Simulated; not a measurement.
**Al2O3: density, localisation and related maps**

Input

```
crystal:
  lattice:
    - [1.4445616262, 0.8665122532, 5.76671378]
    - [-1.4445616262, 0.8665122532, 5.76671378]
    - [0.0, -1.7330245065, 5.76671378]
  atoms:
    - { symbol: Al, position: [0.80706128, 0.80706128, 0.80706128] }
    - { symbol: Al, position: [0.30673961, 0.30673961, 0.30673961] }
    - { symbol: O, position: [0.97182741, 0.97182741, 0.97182741] }
    - { symbol: O, position: [0.41787587, 0.41787587, 0.41787587] }
    - { symbol: O, position: [0.19349481, 0.19349481, 0.19349481] }
basis:
  ecutwfc: 420
kpoints:
  mp_grid: { grid: [12, 12, 12] }
hamiltonian:
  xc: lda
scf:
  occupations: { method: gaussian, width: 0.05 }
output:
  forces: true
  stress: true
  eigenvalues: true
  write_density: true
  write_potential: true
  elf: true
  volumetric_format: npy
```

Run with:

```sh
dft run input.yaml --threads 1 --pin off --max-ram 2560MiB --backend cpu --events-out ev --progress --plain --runs-dir out
```

Below, planes, directions and counts refer to the conventional cell (a = 5.20 Å, b = 2.89 Å, c = 6.02 Å, α = 90.00°, β = 106.73°, γ = 90.00°).

Space group Cm; a structure from a database of computed crystals, not necessarily the ambient phase; changed on purpose from its base cell (strain -0.0375 x Voigt [1, 0, 0, 0, 0, 0], atoms carried along); not relaxed (largest force 1.1 eV/Å); computed pressure about 6 GPa in this cell.

Computed with DFT LDA, scalar-relativistic, plane waves, PAW.

In a PAW calculation such maps are meaningful between the atoms, not at the nuclei.

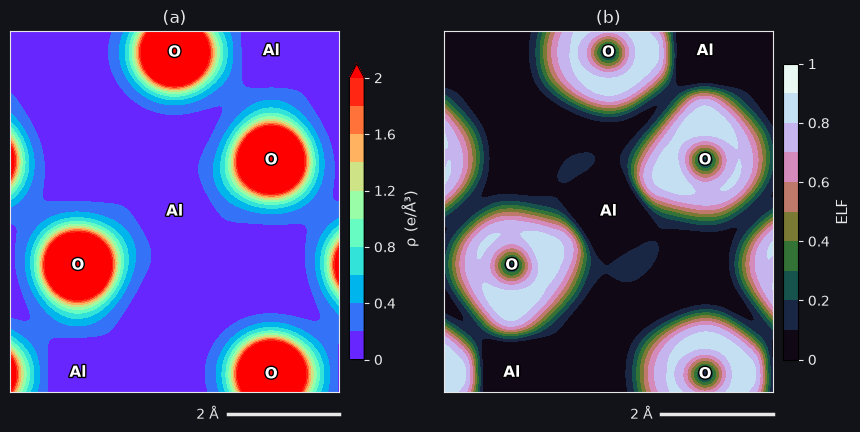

Figure 1. (a) valence pseudo-density; (b) ELF on the (010) plane of the conventional cell.

Q: What do the fields say about this system?

A: The section cuts through Al and O sites.
Al–O (1.73 Å): ρ is about 0.8 e/Å³ halfway; the ELF peaks at about 0.85 in the valence shell of O, 0.6 Å from its nucleus, and is about 0.85 at the midpoint.
Al–O (1.92 Å): the density is about 0.58 e/Å³ at the midpoint; the ELF peaks at about 0.85 in the valence shell of O, 0.7 Å from its nucleus, and is about 0.80 at the midpoint.
Between the atoms the lowest density in this plane is 0.04 e/Å³.
The ELF also peaks beside O, away from the bonds: lone-pair regions.

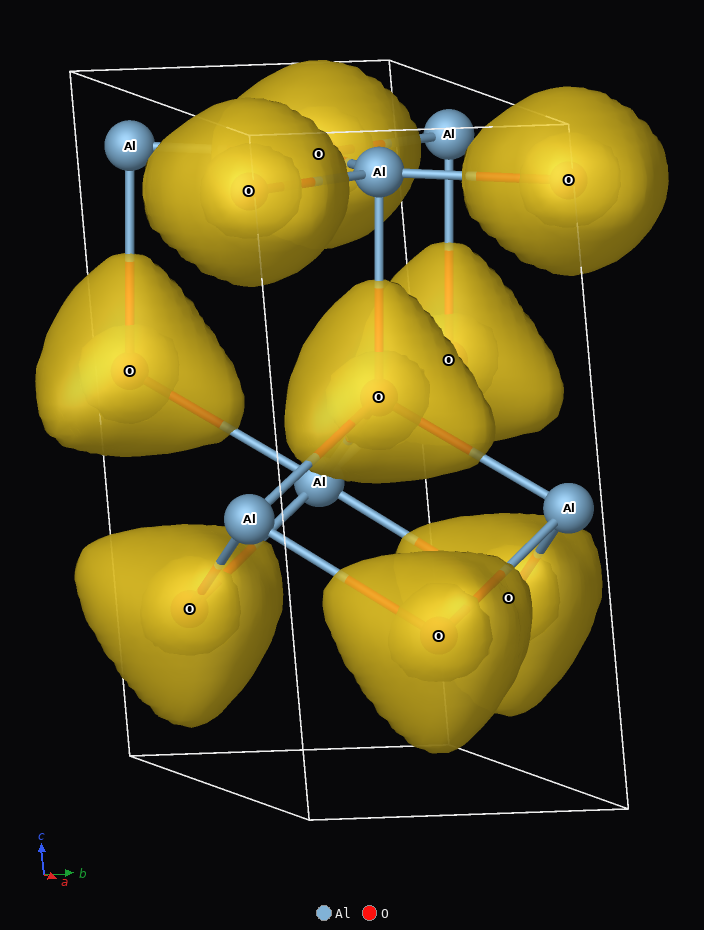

Figure 2. Isosurface of the ELF at 0.75 (yellow), seen slightly off an axis. Only the valence region is drawn (cores and ρ < 0.01 e/Å³ removed). Sticks mark near contacts.

Q: Where are the electrons localised?

A: The ELF exceeds this value in six regions on O in which the atom's valence shell and bonds are merged, counted in one cell of 10 atoms. Regions shared between cells count once.


Al–O (1.68 Å): the ELF peaks at about 0.85 in the valence shell of O, 0.7 Å from its nucleus, and is about 0.85 at the midpoint.

Q: Metal or insulator at this level of theory?

A: It is gapped, with a Kohn–Sham gap of 4.6 eV at the computed k-points (the band edges may lie off the mesh, which would make the gap smaller).

The LDA single point behind this (5 atoms in its input) needed 84 s of wall time on one thread of Intel Xeon at 2.5 GHz (Skylake/Cascade Lake), with a peak memory of 0.62 GiB. The host was shared, and the program was a development build.
